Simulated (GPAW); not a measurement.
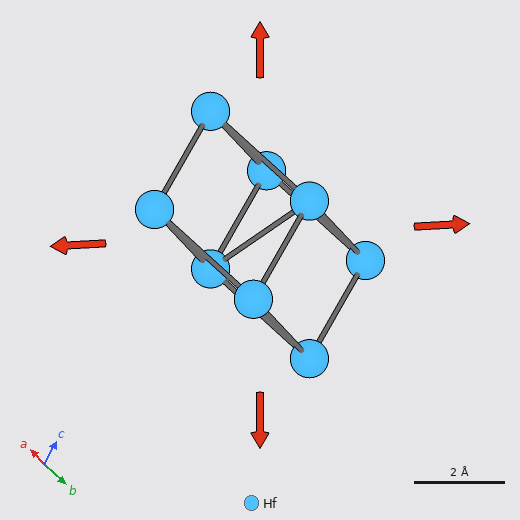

Hf, body-centred cubic (W type), space group Im-3m (No. 229). The run's cell of 1 atom is drawn unstrained, with atoms on its boundary repeated; the arrows mark the Cartesian directions x and y, along which it is stretched or compressed while the other dimension is held. The atoms keep their fractional positions. The cell is a structure as deposited in the Crystallography Open Database. This isn't the form of Hf at room conditions, which is hcp.

Alike in all runs: GPAW 26.7.0; functional PBEsol; potentials PAW data sets generated in the run's folder for this functional; cutoff 600 eV; k mesh 10 × 10 × 10 on the run's cell of 1 atom; occupations fermi-dirac, width 0.05 eV; no spin polarisation; no spin-orbit coupling. Stress is positive in compression, averaged over the directions named.

| strain (%) | ΔE (meV/atom) | stress along x/y (GPa) | stress across, z (GPa) |
| --- | --- | --- | --- |
| −4 | -61.8 | -1.41 | -0.39 |
| −2 | -42.3 | -5.50 | -4.65 |
| −1 | ? | ? | ? |
| 0 | 0.0 | -8.66 | -8.66 |
| +1 | 28.0 | -9.97 | -10.51 |
| +2 | 59.9 | -11.14 | -12.22 |
| +4 | 134.6 | -13.22 | -15.23 |

Fit the stress along the strain with a parabola, read off its slope at zero strain, and fill in the missing row.

Answer. The slope at zero strain is -146 GPa per unit strain, so the clamped-ion biaxial stiffness at fixed height (C11 + C12 in these axes where the plane is isotropic) is about 150 GPa. The fit puts the stress at −1 % at -7.09 GPa. The run gave -7.20 GPa along, -6.68 GPa across and ΔE = -23.6 meV/atom.

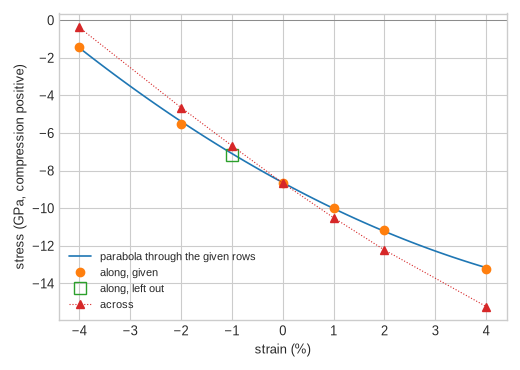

Stress against strain.

Caveat: the density grid can change from cell to cell, which puts small steps into energies and stress; the slope belongs to a cell under 9 GPa of tension, not to the crystal at rest; spin-orbit coupling is left out, which matters for Hf, if less for volumes and forces than for levels.

Cost: 7 timed runs behind this (PBEsol single point) needed 15 to 25 s of wall time each (median 25 s), on one thread of Arm Neoverse V1. The hosts were shared with other jobs, which can slow a run.
